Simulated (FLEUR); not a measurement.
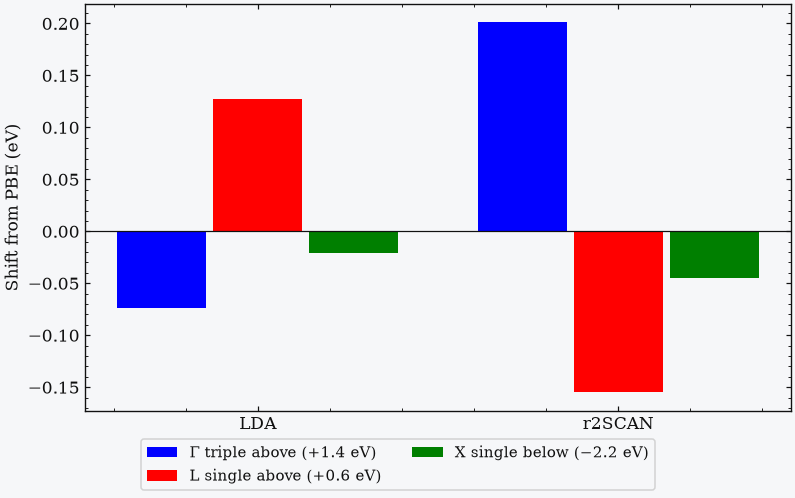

Levels near the Fermi level of fcc Hf, space group Fm-3m (No. 225), 1 atom in the primitive cell (cubic a = 4.440 Å), a metal, by three methods on one cell, as shifts from PBE. Each level is counted from the Fermi level of its run and named by k point, degeneracy (spin aside) and side; the legend gives its PBE energy.

### Which method departs most from PBE, and how?

r2SCAN: it moves Γ triple above by +0.20 eV, L single above by −0.16 eV and X single below by −0.04 eV.

```
method  Γ triple above (eV)  L single above (eV)  X single below (eV)
   LDA                 1.32                 0.77                −2.25
   PBE                 1.39                 0.64                −2.23
r2SCAN                 1.59                 0.48                −2.27
```

Settings. LDA: all-electron, 10×10×10 k mesh, Fermi-Dirac smearing of 0.05 eV (FLEUR). PBE: all-electron, 10×10×10 k mesh, Fermi-Dirac smearing of 0.05 eV (FLEUR MaX-R8.1 (later development tree)). r2SCAN: all-electron, 10×10×10 k mesh, Fermi-Dirac smearing of 0.05 eV (FLEUR). No run carries moments or holds spin-orbit coupling.

Spin-orbit coupling is left out, which matters for Hf. The k mesh is thin for a metal, so its Fermi level is uncertain. This isn't the form of Hf at room conditions, which is hcp. r2SCAN: the meta-GGA is that of a development version, with a GGA for the radial functions and cores and without core tails. The Fermi levels are those of this mesh and smearing.

Wall-clock times: LDA band structure, 16 s on one thread of Arm Neoverse V1; r2SCAN band structure, 21 s on one thread of Arm Neoverse V2; PBE single point, 23 s on one thread of Arm Neoverse V1. Launch command of the longest: `inpgen -f crystal.txt -profile fastHighL; fleur_MPI`. The times give a sense of scale, and aren't a controlled comparison. The hosts were shared, so the times are rough.
